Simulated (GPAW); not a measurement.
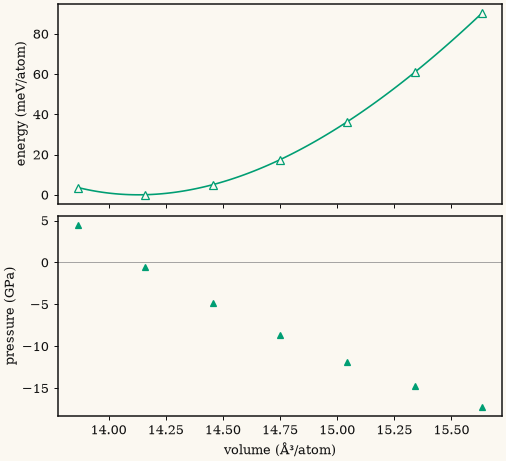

The picture above shows the energy and pressure against volume for Pd, space group Fm-3m (No. 225).

Cell as given: a = 2.753 Å, b = 2.753 Å, c = 2.753 Å, α = 60.00°, β = 60.00°, γ = 60.00°; 1 atom.

Method: PAW DFT in plane waves, on a grid or in atomic orbitals, no spin polarisation; energies at scaled volumes of the given cell, shape and fractions fixed, counted from the fit's minimum, third-order Birch-Murnaghan fit (GPAW 26.7.0). Level: PBEsol with D3.

| setting | value |
| --- | --- |
| k mesh | 9×9×9 |
| occupations | Fermi–Dirac |
| smearing width | 0.05 eV |
| potentials | PAW data sets made by gpaw setup for the functional |
| wave cutoff | 600 eV |
| program settings | basis pw |

The numbers behind the figure:

| volume (Å³/atom) | energy (meV/atom) | pressure (GPa) |
| --- | --- | --- |
| 13.865 | 3.64 | 4.48 |
| 14.160 | 0.05 | −0.49 |
| 14.455 | 5.03 | −4.83 |
| 14.750 | 17.45 | −8.61 |
| 15.045 | 36.41 | −11.91 |
| 15.340 | 61.01 | −14.76 |
| 15.635 | 90.50 | −17.23 |

The PBEsol+D3 equation of state behind this took 32 s (wall time) on one thread of Arm Neoverse V2. The host was shared, so the time is rough.
